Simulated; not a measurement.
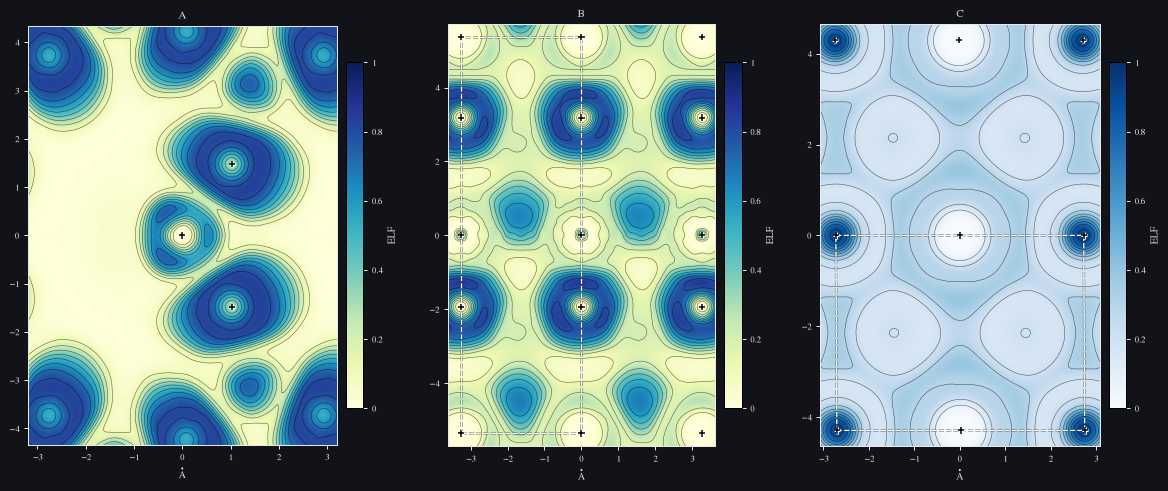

The ELF of 3 systems, each on a plane through atoms (crosses mark nuclei in the plane).

These are results of an electronic-structure code, DFT PBEsol, scalar-relativistic, plane waves, PAW, not measurements.

System 1: TiO$_{2}$, the (101) plane of the conventional cell. Space group P3₁21; computed without spin polarisation.

```yaml
crystal:
  lattice:
    - [5.70216, 0.00000, 0.00000]
    - [-2.85108, 4.93822, 0.00000]
    - [0.00000, 0.00000, 6.26058]
  atoms:
    - { symbol: Ti, position: [0.49502, 0.00000, 0.33333] }
    - { symbol: Ti, position: [0.00000, 0.49502, 0.66667] }
    - { symbol: Ti, position: [0.50498, 0.50498, 0.00000] }
    - { symbol: O, position: [0.42529, 0.22194, 0.17374] }
    - { symbol: O, position: [0.77806, 0.20335, 0.50707] }
    - { symbol: O, position: [0.79665, 0.57471, 0.84041] }
    - { symbol: O, position: [0.22194, 0.42529, 0.82626] }
    - { symbol: O, position: [0.20335, 0.77806, 0.49293] }
    - { symbol: O, position: [0.57471, 0.79665, 0.15959] }
```

System 2: Cu$_{3}$Sn, the (010) plane of the conventional cell. Space group C2/c; a structure from a database of computed crystals, not necessarily the ambient phase; changed on purpose from its base cell (strain +0.0050 x Voigt [0, 0, 0, 0, 1, 0], atoms carried along); computed without spin polarisation.

```
Cu Sn
1.0
    -5.45389    0.00000   -0.01363
     0.00000   -9.44641    0.00000
     0.01073    0.00000    4.29241
Cu Sn
12 4
Direct
  0.26581 0.57806 0.75000
  0.76581 0.07806 0.75000
  0.76581 0.92194 0.25000
  0.26581 0.42194 0.25000
  0.50000 0.65612 0.25000
  0.00000 0.15612 0.25000
  0.00000 0.84388 0.75000
  0.50000 0.34388 0.75000
  0.73419 0.57806 0.75000
  0.23419 0.07806 0.75000
  0.23419 0.92194 0.25000
  0.73419 0.42194 0.25000
  0.00000 0.66667 0.25000
  0.50000 0.16667 0.25000
  0.50000 0.83333 0.75000
  0.00000 0.33333 0.75000
```

System 3: InGa$_{3}$N$_{4}$, the (100) plane of the conventional cell. Space group P1; a structure from a database of computed crystals, not necessarily the ambient phase; changed on purpose from its base cell (strain -0.1000 x Voigt [0, 0, 0, 0, 0, 1], atoms carried along); not relaxed (largest force 1.4 eV/Å).

```
CELL_PARAMETERS angstrom
-1.49066 -2.74510 0.00000
3.26399 -0.16320 0.00000
0.00000 0.00000 10.71344
ATOMIC_POSITIONS crystal
In 0.00000 0.00000 0.99786
Ga 0.66667 0.33333 0.25936
Ga 0.66667 0.33333 0.73802
Ga 0.00000 0.00000 0.49855
N 0.66667 0.33333 0.07984
N 0.66667 0.33333 0.55610
N 0.00000 0.00000 0.31671
N 0.00000 0.00000 0.79536
```

> Which map belongs to which system?

Panel A is system 1, TiO$_{2}$: the plane holds Ti and O. Ti–O (1.81 Å): the ELF peaks at about 0.80 in the valence shell of O, 0.6 Å from its nucleus, and is about 0.25 at the midpoint (no localised pair shows between them). Panel B is system 3, InGa$_{3}$N$_{4}$: the plane holds In, Ga and N. Ga–N (1.95 Å): the ELF peaks at about 0.85 in the valence shell of N, 0.7 Å from its nucleus, and is about 0.50 at the midpoint. Panel C is system 2, Cu$_{3}$Sn: the plane holds Cu and Sn. Cu–Sn (2.73 Å): the ELF is about 0.35 at the midpoint.

Wall times: PBEsol single point (2 runs, 8 atoms), 22 to 48 s each on 2 threads of AMD EPYC 9R45 (Zen 5); PBEsol cell relaxation (9 atoms), 3.2 min on 2 threads of Arm Neoverse V1. Launch command: `dft run input.yaml --threads 2 --pin off --max-ram 5120MiB --backend cpu --events-out ev --progress --plain --runs-dir out`. The times give a sense of scale, and aren't a controlled comparison. The hosts were shared, and the program was a development build.
